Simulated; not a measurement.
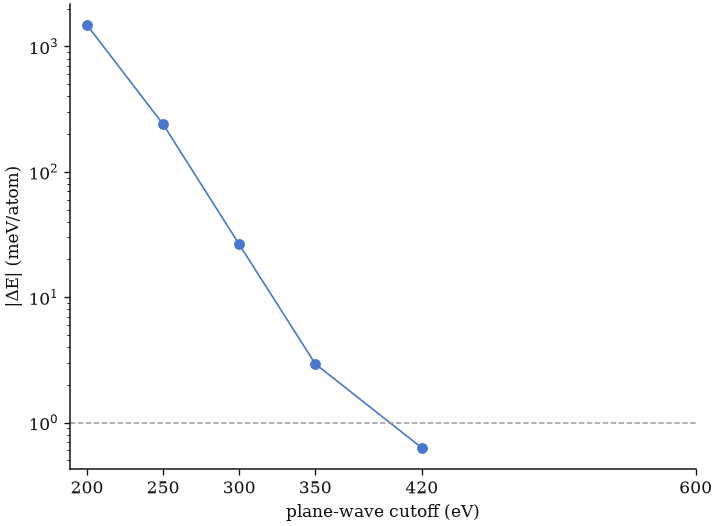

One cell, run at 6 values of the plane-wave cutoff (density cutoff scaled with it).
WS$_{2}$ (P1, 9 atoms in the cell); DFT PBEsol, scalar-relativistic, plane waves, PAW; 8×8×1 k-mesh, Gaussian smearing of 0.02 eV.
ΔE is the free energy less its value at the largest setting, 600 eV.
Dashed lines or grey bands mark the tolerance: 1 meV/atom.
The atoms sit off their equilibrium sites.

Q: From which setting is the free energy converged to 1 meV/atom?

A: The free energy is within 1 meV/atom of the largest setting's value from 420 eV on. It is off by 1500 meV/atom at 200 eV, 26 meV/atom at 300 eV and 2.9 meV/atom at 350 eV (always above it). The smaller bases give higher energies, which fall towards the limit as the basis grows.

Time and hardware: 6 timed runs behind this (PBEsol single point; inputs of 9 atoms) took 8.8 to 36 s of wall time each (median 14 s), on 2 threads of Intel Xeon at 2.7 GHz. The hosts were shared, so the times are rough. The program was a development build.
